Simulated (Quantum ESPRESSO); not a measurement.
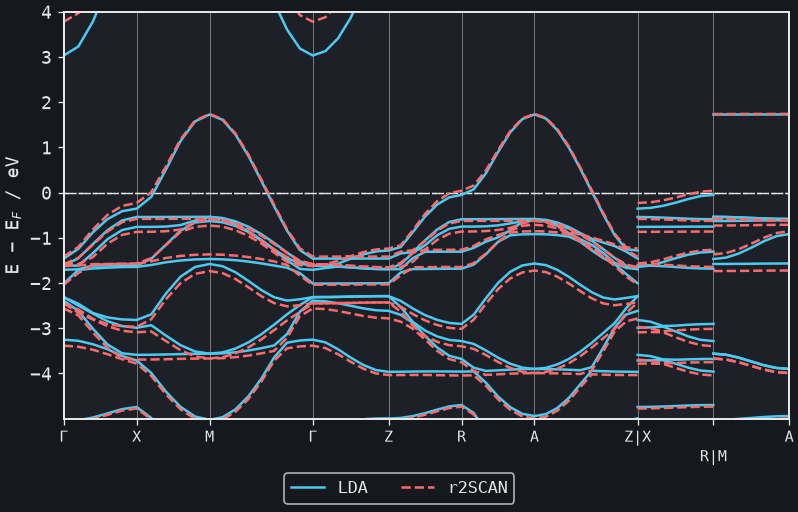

Band structures of CuF2, space group P4/mmm (No. 123), 3 atoms in the cell (a = 3.747 Å, c = 3.607 Å (tetragonal axes)), by two methods on the same cell. Each is counted from its own Fermi level.

### How do the methods compare?

Both give a metal. Levels within 1 eV of the Fermi level in either run differ by 0.06 eV on average and by 0.12 eV at most (at X).

Settings. LDA: GBRV 1.5 LDA, no spin polarisation, no spin-orbit coupling, 7×7×7 k mesh, 762 eV cutoff, Fermi-Dirac smearing of 0.05 eV (Quantum ESPRESSO 7.5). r2SCAN: SG15 PBE 1.2, no spin polarisation, no spin-orbit coupling, 5×5×5 k mesh, 1197 eV cutoff, Fermi-Dirac smearing of 0.05 eV (Quantum ESPRESSO).

The cell is at −7 GPa in LDA and −3 GPa in r2SCAN. An odd number of electrons without spin polarisation forces a metal; a magnetic or distorted state may lie lower. The run has no spin polarisation, though such a crystal can be magnetic. Semilocal functionals often make such compounds metallic where correlation or magnetic order opens a gap, which also shifts bond lengths. The cell comes from a database of computed structures, and whether it is the stable form of this composition wasn't checked. r2SCAN: the k mesh is coarse. r2SCAN: the potentials were made for another functional.

Wall time of the runs with 3 atoms in the input: LDA band structure, 16 s; r2SCAN band structure, 2 min. They ran on 2 MPI ranks of AMD EPYC 9R45 (Zen 5). The times give a sense of scale, and aren't a controlled comparison. The hosts were shared with other jobs.
